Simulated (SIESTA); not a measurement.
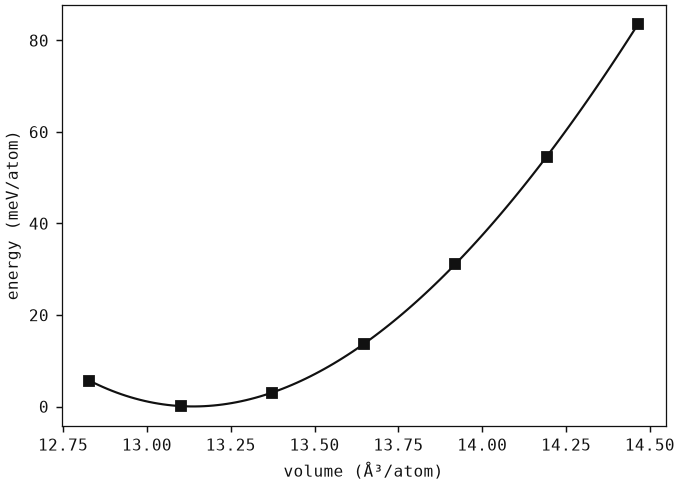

The figure shows the energy against volume.

Method: DFT in numerical atomic orbitals with pseudopotentials, no spin polarisation; energies at scaled volumes of the given cell, shape and fractions fixed, counted from the fit's minimum, third-order Birch-Murnaghan fit (SIESTA 5.4.2). Level: LDA.

> For which of these solids was it computed?
A. Si₂W, P6_222 (No. 180)
B. TiSe, P6_3/mmc (No. 194)
C. SiO₂, P4_2/mnm (No. 136)
D. HfO₂, P4_2/mnm (No. 136)

A, Si₂W: energy from 0.09 meV/atom to 83.60 meV/atom, V0 13.14 Å³/atom, B0 238 GPa. The others give: SiO₂, energy from 0.01 meV/atom to 72.94 meV/atom, V0 7.714 Å³/atom, B0 325 GPa; TiSe, energy from 0.46 meV/atom to 28.88 meV/atom, V0 16.92 Å³/atom, B0 131 GPa; HfO₂, energy from 0.61 meV/atom to 38.60 meV/atom, V0 12.28 Å³/atom, B0 240 GPa.

For HfO₂, limits of the calculation: mulliken charges mean little with such far-reaching orbitals; short basis over semicore shells; the atomic fractions, and in a volume scan the shape, are frozen while scaling, which makes layered, chain and framework solids too stiff.

For Si₂W, limits of the calculation: mulliken charges mean little with such far-reaching orbitals; short basis over semicore shells; the atomic fractions, and in a volume scan the shape, are frozen while scaling, which makes layered, chain and framework solids too stiff.

For SiO₂, limits of the calculation: mulliken charges mean little with such far-reaching orbitals; the atomic fractions, and in a volume scan the shape, are frozen while scaling, which makes layered, chain and framework solids too stiff.

For TiSe, limits of the calculation: mulliken charges mean little with such far-reaching orbitals; the atomic fractions, and in a volume scan the shape, are frozen while scaling, which makes layered, chain and framework solids too stiff.

Cost: 4 timed runs behind this (LDA equation of state; inputs of 4 to 9 atoms) took 11 to 35 min of wall time each, on one thread of various Arm Neoverse and Intel Xeon processors. The hosts were shared, so the times are rough.
